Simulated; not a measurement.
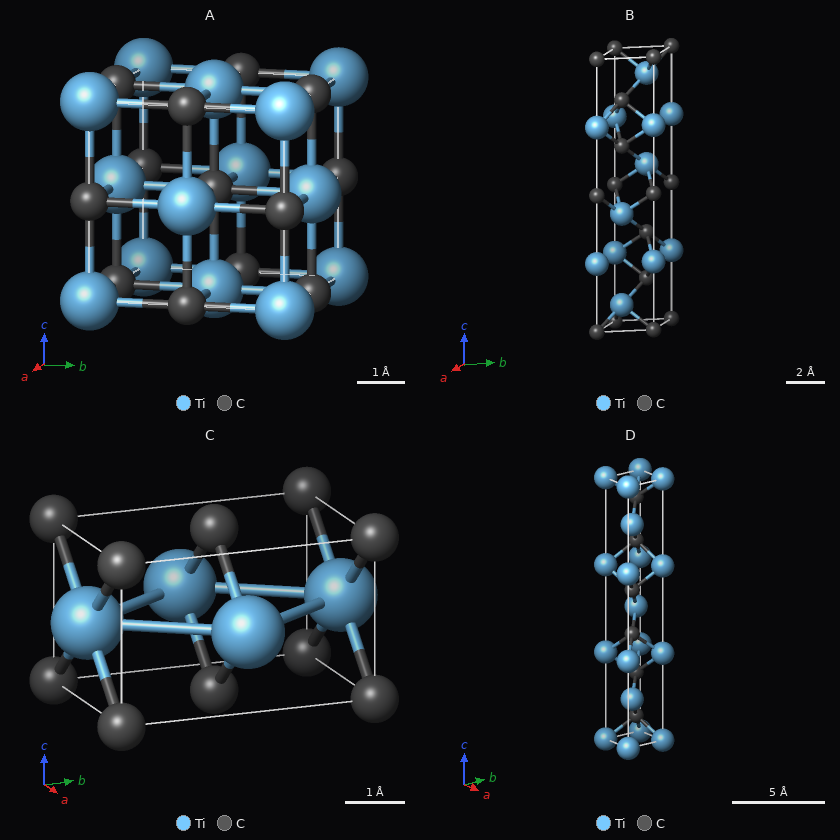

Four structures of TiC, each relaxed to rest (conventional cells in solid outline, small ones repeated, each panel with its own scale). Method: DFT PBE, scalar-relativistic, plane waves, PAW, without spin polarisation.

**Give the type and space group of each panel.**

A: rock salt (NaCl type), Fm-3m; B: 12 atoms a cell on a primitive hexagonal lattice, P6_3/mmc; C: 4 atoms a cell on a base-centred orthorhombic lattice, Cmmm; D: 12 atoms a cell on a primitive hexagonal lattice, P-6m2.

**Which of these is lowest in energy, and how far above it do the others lie?**

A, then B (+70 meV/atom), D (+118 meV/atom) and C (+758 meV/atom), energies at zero smearing.

**Collect the results in a table.**

| panel | structure | E − E(lowest) (meV/atom) | volume (Å³/atom) | gap (eV) |
| --- | --- | --- | --- | --- |
| A | Fm-3m | 0 | 10.2 | metal |
| B | P6_3/mmc | 70 | 10.2 | metal |
| D | P-6m2 | 118 | 10.2 | metal |
| C | Cmmm | 758 | 10.7 | metal |

Some of these may be structure types tried for this composition rather than known phases, and the most stable form need not be among them. Gaps are taken on the k-mesh, the band path or extra points of each run.

Run times: 4 timed runs behind this (PBE cell relaxation; inputs of 2 to 12 atoms) took 16 s to 10 min of wall time each, on one thread of various AMD EPYC and Arm Neoverse processors. Launch command: `dft run input.yaml --threads 1 --pin off --max-ram 2560MiB --backend cpu --events-out ev --progress --plain --runs-dir out`. The hosts were shared with other jobs. The program was a development build.
